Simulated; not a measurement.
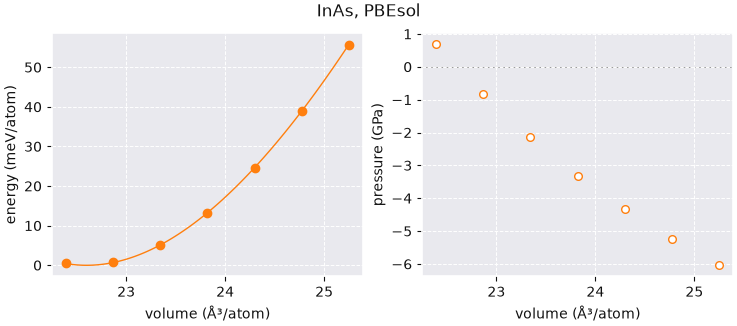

The figure shows the energy and pressure against volume for InAs, space group Fm-3m (No. 225).

Cell as given: a = 4.069 Å, b = 4.069 Å, c = 4.069 Å, α = 60.00°, β = 60.00°, γ = 60.00°; 2 atoms.

How it was computed, with an electronic-structure code: plane-wave DFT, no spin polarisation; energies at scaled volumes of the given cell, shape and fractions fixed, counted from the fit's minimum, third-order Birch-Murnaghan fit. Level: PBEsol.

- k mesh: 8×8×8
- occupations: Fermi–Dirac
- smearing width: 0.05 eV
- potentials: built-in PAW
- wave cutoff: 420 eV
- density cutoff: 1680 eV

Give the values behind the plot as a table.

```json
{"volume (Å³/atom)": "22.39", "energy (meV/atom)": "0.44", "pressure (GPa)": "0.68"}
{"volume (Å³/atom)": "22.87", "energy (meV/atom)": "0.69", "pressure (GPa)": "-0.82"}
{"volume (Å³/atom)": "23.34", "energy (meV/atom)": "5.12", "pressure (GPa)": "-2.14"}
{"volume (Å³/atom)": "23.82", "energy (meV/atom)": "13.25", "pressure (GPa)": "-3.31"}
{"volume (Å³/atom)": "24.30", "energy (meV/atom)": "24.64", "pressure (GPa)": "-4.34"}
{"volume (Å³/atom)": "24.77", "energy (meV/atom)": "38.92", "pressure (GPa)": "-5.24"}
{"volume (Å³/atom)": "25.25", "energy (meV/atom)": "55.73", "pressure (GPa)": "-6.04"}
```

Run time: the PBEsol equation of state behind this (2 atoms in its input) took 7.4 s on 2 threads of Arm Neoverse V1. The host was shared, so the time is rough. The program was a development build.
